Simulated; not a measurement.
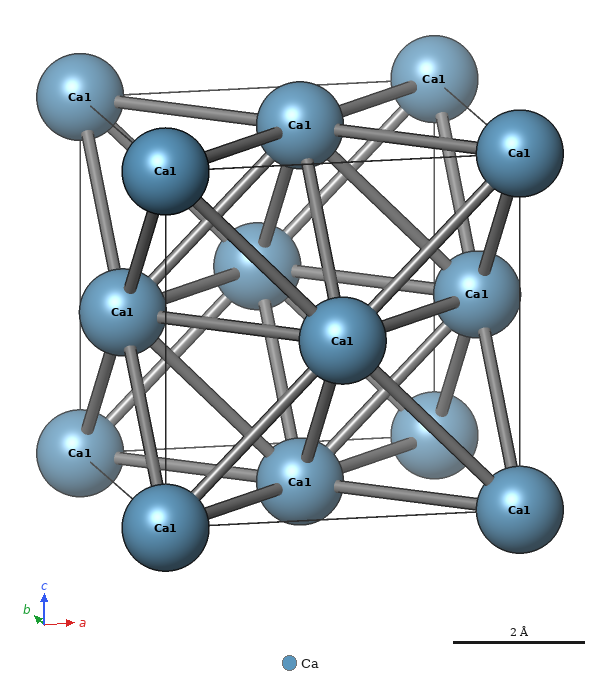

This is a symmetric starting cell of Ca. A ball-and-stick model of the conventional cell (4 times the calculation's cell), seen slightly off an axis. Lengths and directions refer to the drawn axes.

The calculation used an electronic-structure code, DFT PBEsol, scalar-relativistic, plane waves, PAW. Settings: plane-wave cutoff 420 eV; k-point mesh 14 × 14 × 14; occupations gaussian; smearing width 0.1 eV; no spin polarisation.

Now this is done to it. All lengths are scaled by −0.5 % (volume −1.5 %), the atoms keeping their fractional coordinates. No relaxation follows. The starting cell wasn't computed here and needn't be at equilibrium, so the pressure needn't be due to the change alone.

> What does the calculation give for the changed structure?

Among the bonded contacts that change: Ca–Ca 3.952 → 3.932 Å. The space group stays Fm-3m (No. 225). The pressure is −0.9 GPa (not all of it need come from the change, since the unchanged cell can be under pressure at this level too). All forces vanish by symmetry.

Cost: the PBEsol single point behind this needed 2.2 s on one thread (processor not recorded). The program was a development build.
